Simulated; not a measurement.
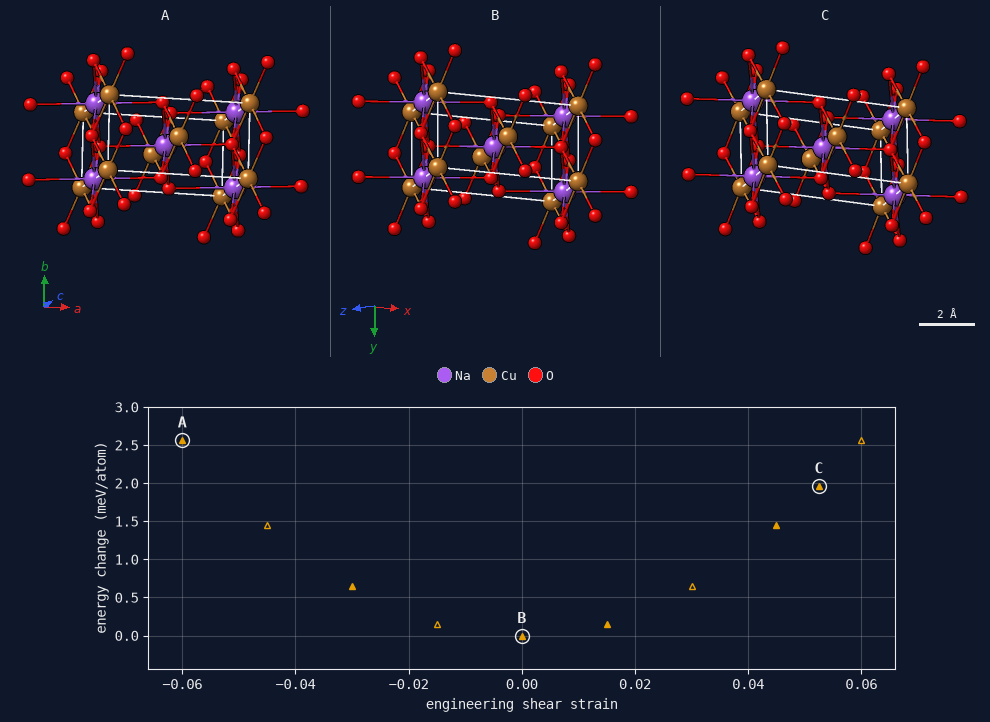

Energy scan for crystalline NaCuO₂ (C2/m), in which the cell is strained in shear in the xy plane, with the atoms kept at their fractional coordinates. x, y and z are the Cartesian axes of the input. The lettered frames are marked on the plot. Hollow markers are points alike by symmetry, not computed again. A ball-and-stick model of the conventional cell (2 times the calculation's cell), seen along the c axis, with a slight tilt. Lengths and directions refer to the drawn axes.

The calculation used an electronic-structure code, DFT PBE+U, scalar-relativistic, plane waves, PAW. Set-up: plane-wave cutoff 420 eV; k-point mesh 12 × 12 × 6; occupations gaussian; smearing width 0.05 eV; U Cu 4.0 eV; no spin polarisation. Energies (free energies at the smearing named) are counted from the relaxed crystal.

Read off the main features of the energy profile.

Of the computed points the lowest is at the strain 0.00, 0.00 meV/atom. At the ends of the scan the energy is 2.57 meV/atom (−0.06) and 2.57 meV/atom (0.06). The curvature at zero strain, (1/V) d²E/dε², is about 19 GPa; it is C₆₆ with clamped ions. The distortion takes the space group from C2/m to P-1. At the strain −0.06 the cell of the drawing goes a 6.639 → 6.642 Å, b 2.781 → 2.783 Å, c 6.130 → 6.131 Å, α 90.0° → 91.8°, γ 90.0° → 86.6°.

Cost: 6 of the runs behind this (PBE+U single point; inputs of 4 atoms) took 35 to 49 s of wall time each (median 48 s), on one thread of Arm Neoverse V1. Launch command: `dft run input.yaml --threads 1 --pin off --max-ram 2560MiB --backend cpu --events-out ev --progress --plain --runs-dir out`. The hosts were shared, so the times are rough. The program was a development build.
